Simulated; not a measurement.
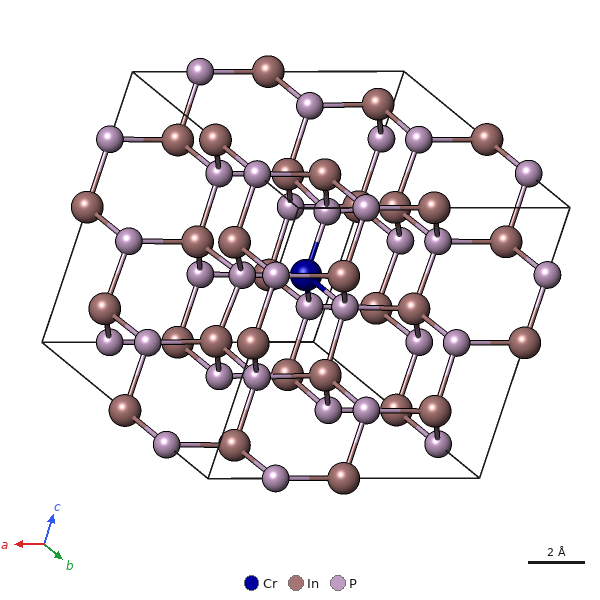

The figure gives a ball-and-stick picture of the atoms, viewed from a general direction. Atoms at the boundary of the supercell (the box) are drawn once for each face, edge or corner they touch. The host is InP, in a cell of 32 sites, and the cell carries a charge of -1.

Question: Describe the defect.

Answer: Chromium on an indium site (a substitutional impurity). It is bonded to four P in a tetrahedral arrangement at about 2.4 Å.

Run with an electronic-structure code, DFT PBE, scalar-relativistic, plane waves, PAW and these settings: an energy cutoff of 420 eV, k-points on a 2×2×2 grid, Gaussian smearing of 0.02 eV, collinear spins.

Question: Is there a net moment in the defective cell?

Answer: Yes, a net moment of 4.0 μB per cell in this solution.

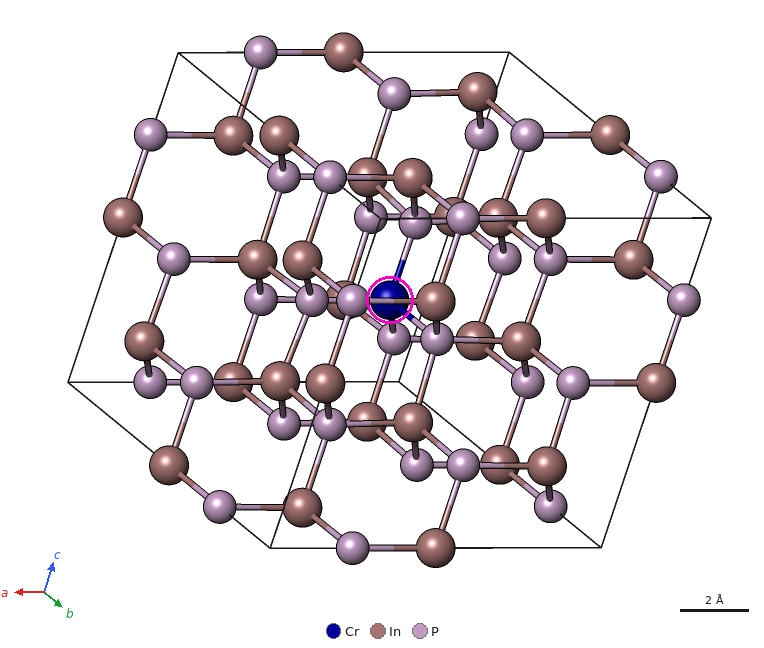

The same cell with a ring at the defect's site.

The atoms were relaxed in the host's cell with DFT PBE, scalar-relativistic, plane waves, PAW.

Cost: the PBE relaxation behind this (32 atoms in its input) took 74 s (wall time) on 4 threads of Arm Neoverse V2, with a peak memory of 3 GiB. The machine was shared, so the time is rough. The program was a development build.
